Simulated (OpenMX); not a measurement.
## PtS₂: 7 runs along one coordinate

System: PtS₂ (P-3m1, 3 atoms in the cell).
Method: Kohn-Sham DFT of a periodic cell, LDA, OpenMX 2013 LDA set, no spin polarisation (OpenMX 3.8.5).

The 7 runs differ only in the geometry, by an even scaling of the cell at fixed fractional positions. The structure derives from an entry of the Crystallography Open Database.

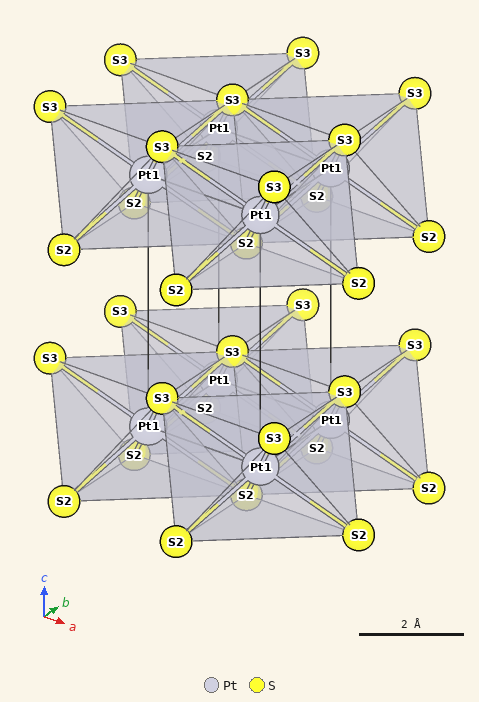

Figure 1. The structure of run 4 (polyhedral view of the cell of the calculation, seen slightly off an axis; polyhedra are completed across the faces of the cell; atoms are numbered from 1 in the order of the input). An atom can appear more than once, as a periodic image.

## Input of run 4
```
System.CurrrentDirectory             ./
System.Name                          PtS2
DATA.PATH                            ./DFT_DATA13
level.of.stdout                      1
level.of.fileout                     1
Species.Number                       2
<Definition.of.Atomic.Species
  Pt  Pt7.0-s3p2d2f1         Pt_CA13
  S   S7.0-s2p2d1f1          S_CA13
Definition.of.Atomic.Species>

Atoms.Number                         3
Atoms.SpeciesAndCoordinates.Unit     FRAC
<Atoms.SpeciesAndCoordinates
    1  Pt    0.0000000000    0.0000000000    0.0000000000   8.000  8.000
    2  S     0.6666666667    0.3333333333    0.7730000000   3.000  3.000
    3  S     0.3333333333    0.6666666667    0.2270000000   3.000  3.000
Atoms.SpeciesAndCoordinates>

Atoms.UnitVectors.Unit               Ang
<Atoms.UnitVectors
     3.5432000000    0.0000000000    0.0000000000
    -1.7716000000    3.0685012107    0.0000000000
     0.0000000000    0.0000000000    5.0388000000
Atoms.UnitVectors>

scf.XcType                           LDA
scf.SpinPolarization                 off
scf.ElectronicTemperature            580.226
scf.energycutoff                     400.0
scf.maxIter                          100
scf.EigenvalueSolver                 band
scf.Kgrid                            9 9 5
scf.Mixing.Type                      rmm-diisk
scf.Init.Mixing.Weight               0.05
scf.Min.Mixing.Weight                0.001
scf.Max.Mixing.Weight                0.3
scf.Mixing.History                   25
scf.Mixing.StartPulay                8
scf.criterion                        1.0e-8
scf.stress.tensor                    on
MD.Type                              nomd
Band.dispersion                      on
Band.Nkpath                          9
<Band.kpath
   16   0.000000  0.000000  0.000000    0.500000  0.000000  0.000000  G M
   10   0.500000  0.000000  0.000000    0.333333  0.333333  0.000000  M K
   19   0.333333  0.333333  0.000000    0.000000  0.000000  0.000000  K G
   10   0.000000  0.000000  0.000000    0.000000  0.000000  0.500000  G A
   16   0.000000  0.000000  0.500000    0.500000  0.000000  0.500000  A L
   10   0.500000  0.000000  0.500000    0.333333  0.333333  0.500000  L H
   19   0.333333  0.333333  0.500000    0.000000  0.000000  0.500000  H A
   10   0.500000  0.000000  0.500000    0.500000  0.000000  0.000000  L M
   10   0.333333  0.333333  0.000000    0.333333  0.333333  0.500000  K H
Band.kpath>
```

Command:
```bash
openmx PtS2.dat -nt 1 > PtS2.std
```

Lattice vectors (Å) and fractional positions of run 4:
```
   3.543200    0.000000    0.000000
  -1.771600    3.068501    0.000000
   0.000000    0.000000    5.038800
Pt  0.000000  0.000000  0.000000
S   0.666667  0.333333  0.773000
S   0.333333  0.666667  0.227000
```

Run 6 has the same physical settings and fractional positions; its lattice vectors (Å) are:
```
   3.589826    0.000000    0.000000
  -1.794913    3.108881    0.000000
   0.000000    0.000000    5.105108
```

## Results, with one run withheld

```tsv
run	volume per atom (Å³)	free energy per atom, from the lowest run given (meV)	gap on the mesh (eV)
1	17.165	91.68	1.00
2	17.531	55.17	0.97
3	17.896	28.45	0.95
4	18.261	10.30	0.93
5	18.626	0.00	0.90
6	18.992	?	?
7	19.357	0.03	0.86
```

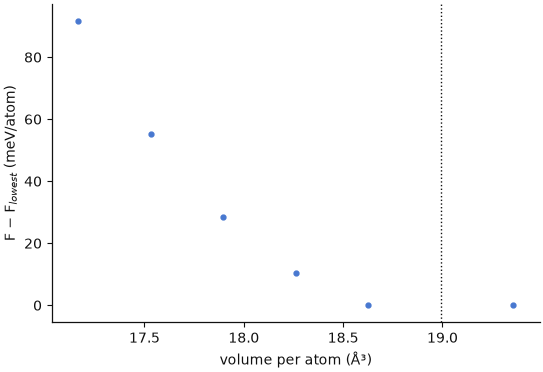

Figure 2. Free energy per atom of the runs given; the dotted line marks run 6.

What should run 6 give?

A cubic polynomial in V^(−2/3) (the Birch–Murnaghan form), fitted to the 6 runs given, misses them by at most 0.03 meV per atom. With x = V^(−2/3) − 0.14498 Å⁻², it reads F = 16.566 + 8866.7 x + 9.9705e+05 x² + 5.7058e+05 x³ (meV per atom). At run 6 it gives −3.20 meV per atom, and the run itself gives −3.17. The fit has its minimum at 18.985 Å³ per atom, where V d²F/dV² gives 147 GPa. Cell shape and fractional positions are held, so this is the stiffness under even scaling; the relaxed bulk modulus wasn't computed and can be far lower in a crystal of layers, chains or molecules like this one. The gap on the mesh goes, without turning, from 1.00 eV in run 1 to 0.86 eV in run 7; run 6 has 0.88 eV. These are gaps of this functional on this mesh, which can miss the band edges; they aren't the measured gap.

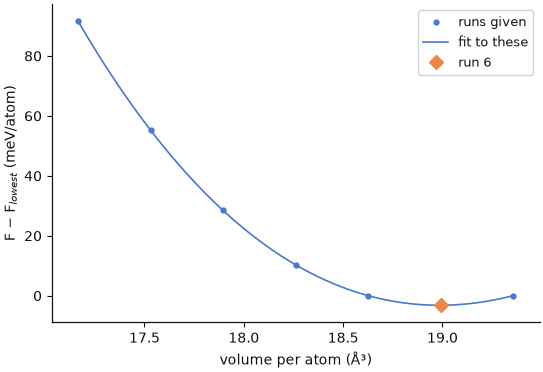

Figure 3. The fit and the withheld run.

## Some lines of the output (run 6)
```
[...]
  Cell_Volume =    384.484585961872 (Bohr^3)
        Total energy (Hartree) at MD = 1
   kloop=0
   kloop=1
   kloop=202
```

Notes: Spin–orbit coupling is left out, which matters for Pt. With a small basis of atomic orbitals these values can differ much from converged plane-wave results.

Wall times with 3 atoms in the input: LDA single point (6 runs), 2.2 to 2.5 min each; LDA band structure, 2.5 min. They ran on one thread of Arm Neoverse V2. Each time covers all that its run computed. The hosts were shared with other jobs.
